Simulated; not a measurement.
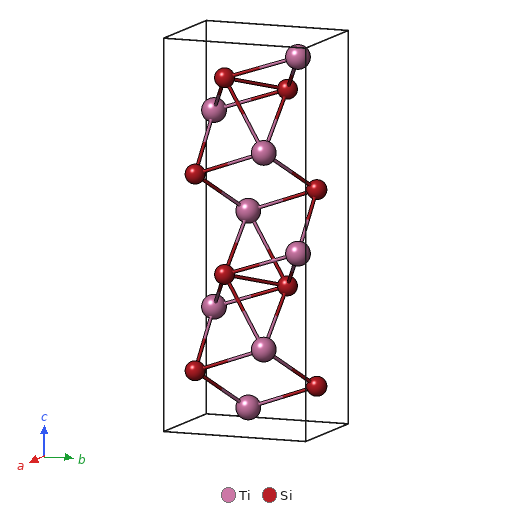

System: TiSi, space group Pnma (No. 62). The picture shows the cell.

Structure:
```xyz
16
Lattice="0.0000 -3.6224 0.0000 0.0000 0.0000 -4.9638 12.9036 0.0000 0.0000" Properties=species:S:1:pos:R:3 pbc="T T T"
Ti    2.7492   -2.7168   -3.1243
Ti    9.2010   -2.7168   -3.1243
Ti    0.4767   -0.9056   -1.8395
Ti    6.9285   -0.9056   -1.8395
Ti    3.7026   -0.9056   -0.6424
Ti   10.1544   -0.9056   -0.6424
Ti   12.4269   -2.7168   -4.3214
Ti    5.9751   -2.7168   -4.3214
Si    1.8976   -2.7168   -0.7266
Si    8.3494   -2.7168   -0.7266
Si    1.3283   -0.9056   -4.2372
Si    7.7801   -0.9056   -4.2372
Si    4.5542   -0.9056   -3.2085
Si   11.0060   -0.9056   -3.2085
Si   11.5753   -2.7168   -1.7553
Si    5.1235   -2.7168   -1.7553
```

Method: rigid slide of a crystal across a plane by tilting cell vector c, one fault a cell, unrelaxed, by plane-wave density functional theory with PAW datasets, free energies less that of the undisturbed cell; scalar-relativistic. Level: PBEsol, no spin polarisation.

wave cutoff 420 eV; k mesh 11×8×3; occupations Gaussian; smearing width 0.15 eV; k shift (0, 0, 0) (mesh steps); start relaxed; height of the cut 0 (fraction of cell vector c); slip vector (1, -1) (multiples of cell vectors a and b).

The points at slip 0.6667 and 0.8333 follow from computed ones by symmetry.

Describe the result: the fault energy and shear traction against slip. The slip takes the values 0.0000, 0.0833, 0.1667, 0.3333, 0.6667, 0.8333.

The highest fault energy among the points, a lower bound to the barrier to rigid slip along this vector, is 13100 mJ/m² at slip 0.333; no local minimum, hence no metastable fault, shows among the points. The shear traction goes from 0 GPa at slip 0.0000 to −43 GPa at 0.8333, not monotonically, with a high of 431 GPa at 0.3333 and a low of −431 GPa at 0.6667.

```json
{"slip (fraction of the slip vector)": "0.0000", "fault energy (mJ/m²)": "0.0", "shear traction (GPa)": "0"}
{"slip (fraction of the slip vector)": "0.0833", "fault energy (mJ/m²)": "682.7", "shear traction (GPa)": "25"}
{"slip (fraction of the slip vector)": "0.1667", "fault energy (mJ/m²)": "2444.7", "shear traction (GPa)": "43"}
{"slip (fraction of the slip vector)": "0.3333", "fault energy (mJ/m²)": "13081.6", "shear traction (GPa)": "431"}
{"slip (fraction of the slip vector)": "0.6667", "fault energy (mJ/m²)": "13081.6", "shear traction (GPa)": "-431"}
{"slip (fraction of the slip vector)": "0.8333", "fault energy (mJ/m²)": "2444.7", "shear traction (GPa)": "-43"}
```

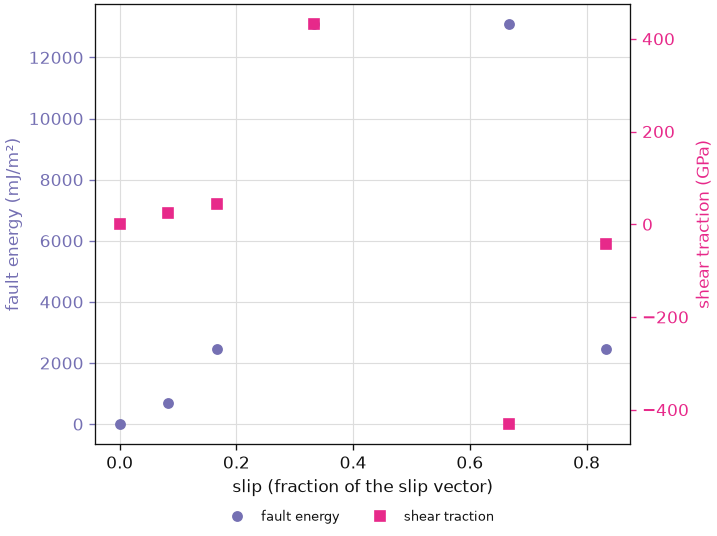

Caveats: atoms far too close at some points of the scan.

Run times: 4 of the runs behind this (PBEsol single point; inputs of 16 atoms) took 17 s to 4.3 min of wall time each, on 2 threads of AMD EPYC 9R45 (Zen 5). Launch command: `dft run input.yaml --threads 2 --pin off --max-ram 5120MiB --backend cpu --events-out ev --progress --plain --runs-dir out`. The hosts were shared, and the program was a development build.
